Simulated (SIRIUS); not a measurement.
## Energy of AlP along an even scaling of the cell

System: AlP (2 atoms in the cell).
Method: Kohn-Sham DFT of a periodic cell, PBEsol, dojo-sr-pbesol-0.4.1-standard, no spin polarisation (SIRIUS 7.12.0).

The 7 runs differ only in the geometry, by an even scaling of the cell at fixed fractional positions. The structure derives from an entry of the Crystallography Open Database.

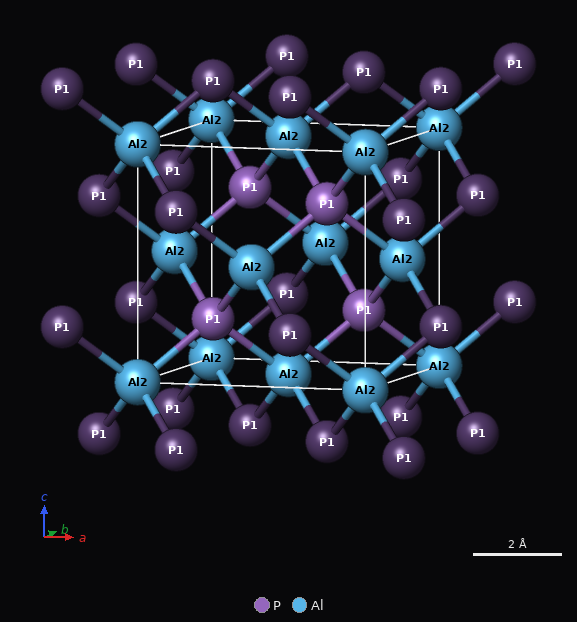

Figure 1. The structure of run 4 (ball-and-stick view of the cell 4 times as large as that of the calculation, set on its symmetry axes, seen slightly off an axis; neighbours outside the cell are drawn fainter; atoms are numbered from 1 in the order of the input). An atom can appear more than once, as a periodic image.

## Input of run 4
```
{
  "control": {
    "processing_unit": "cpu",
    "verbosity": 2,
    "num_bands_to_print": 10,
    "print_forces": true,
    "print_stress": true
  },
  "parameters": {
    "electronic_structure_method": "pseudopotential",
    "xc_functionals": ["XC_GGA_X_PBE_SOL", "XC_GGA_C_PBE_SOL"],
    "gk_cutoff": 6.7,
    "pw_cutoff": 13.4,
    "ngridk": [8, 8, 8],
    "shiftk": [0, 0, 0],
    "smearing": "fermi_dirac",
    "smearing_width": 0.0018374661,
    "num_bands": 10,
    "num_mag_dims": 0,
    "num_dft_iter": 100,
    "energy_tol": 1e-08,
    "density_tol": 1e-06
  },
  "iterative_solver": {
    "type": "davidson",
    "min_tolerance": 1e-10
  },
  "mixer": {
    "type": "anderson",
    "beta": 0.7,
    "max_history": 8
  },
  "settings": {
    "tol_ne": 1e-10,
    "pseudo_grid_cutoff": 6.5
  },
  "unit_cell": {
    "lattice_vectors": [
      [0.0, 5.150448552668, 5.150448552668],
      [5.150448552668, 0.0, 5.150448552668],
      [5.150448552668, 5.150448552668, 0.0]
    ],
    "atom_coordinate_units": "lattice",
    "atom_types": ["P", "Al"],
    "atom_files": {
      "Al": "Al.json",
      "P": "P.json"
    },
    "atoms": {
      "P": [
        [0.75, 0.75, 0.75]
      ],
      "Al": [
        [0.0, 0.0, 0.0]
      ]
    }
  }
}
```

Command:
```bash
upf_to_json Al.upf
upf_to_json P.upf
OMP_NUM_THREADS=1 sirius.scf --input=sirius.json --output=out.json --task=0
```

Run 6 differs from it as follows:
```diff
-      [0.0, 5.150448552668, 5.150448552668],
-      [5.150448552668, 0.0, 5.150448552668],
-      [5.150448552668, 5.150448552668, 0.0]
+      [0.0, 5.218225385005, 5.218225385005],
+      [5.218225385005, 0.0, 5.218225385005],
+      [5.218225385005, 5.218225385005, 0.0]
```

## Results, with one run withheld

| run | volume per atom (Å³) | free energy per atom, from the lowest run given (meV) | pressure (GPa) | gap on the mesh (eV) |
| --- | --- | --- | --- | --- |
| 1 | 19.031 | 29.45 | 7.20 | 1.30 |
| 2 | 19.436 | 14.22 | 4.88 | 1.34 |
| 3 | 19.841 | 4.59 | 2.78 | 1.39 |
| 4 | 20.246 | 0.01 | 0.87 | 1.43 |
| 5 | 20.651 | 0.00 | −0.84 | 1.46 |
| 6 | 21.056 | ? | ? | ? |
| 7 | 21.461 | 11.97 | −3.80 | 1.53 |

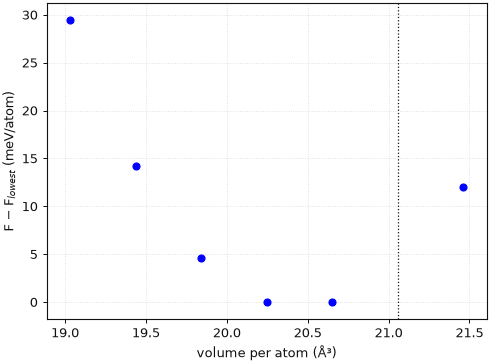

Figure 2. Free energy per atom of the runs given; the dotted line marks run 6.

Fit the runs given and predict run 6.

A cubic polynomial in V^(−2/3) (the Birch–Murnaghan form), fitted to the 6 runs given, misses them by under 0.01 meV per atom. With x = V^(−2/3) − 0.13534 Å⁻², it reads F = 1.2629 + 2239.4 x + 6.9692e+05 x² + 2.3778e+05 x³ (meV per atom). At run 6 it gives 4.12 meV per atom, and the run itself gives 4.12. The slope of the fit gives a pressure −dF/dV of −2.39 GPa there, and the run prints −2.40 GPa. The fit has its minimum at 20.448 Å³ per atom, where V d²F/dV² gives 86.7 GPa: the bulk modulus at this level, since symmetry fixes the shape and the positions. The gap on the mesh goes, without turning, from 1.30 eV in run 1 to 1.53 eV in run 7; run 6 has 1.50 eV. These are gaps of this functional on this mesh, which can miss the band edges; they aren't the measured gap.

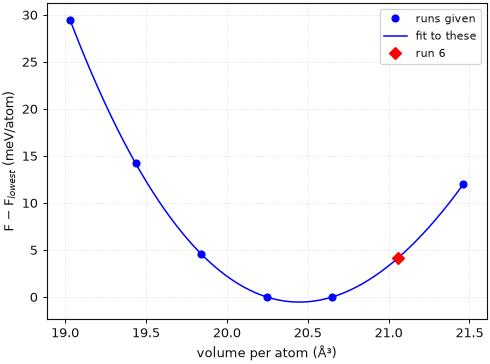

Figure 3. The fit and the withheld run.

## Some lines of the output (run 6)
```
[...]
[find] Total energy                   :      -9.28301149 (Ha),     -18.56602298 (Ry)
[find] Free energy (E-TS)             :      -9.28301149 (Ha),     -18.56602298 (Ry)
[find] band gap (eV)                  :       1.50013290
[find] Efermi                         :       0.19898250
[find] band gap (eV)                  :       1.50013283
[find] Efermi                         :       0.19898528
[find] band gap (eV)                  :       1.50012247
[find] Efermi                         :       0.19898552
[find] band gap (eV)                  :       1.50011908
[find] Efermi                         :       0.19898556
[find] band gap (eV)                  :       1.50011106
[find] Efermi                         :       0.19898566
[find] band gap (eV)                  :       1.50011040
[find] Efermi                         :       0.19898568
```

Cost: 7 timed runs behind this (PBEsol single point; inputs of 2 atoms) took 5.9 to 7.5 s of wall time each (median 6.7 s), on one thread of AMD EPYC 9R45 (Zen 5). The hosts were shared, so the times are rough.
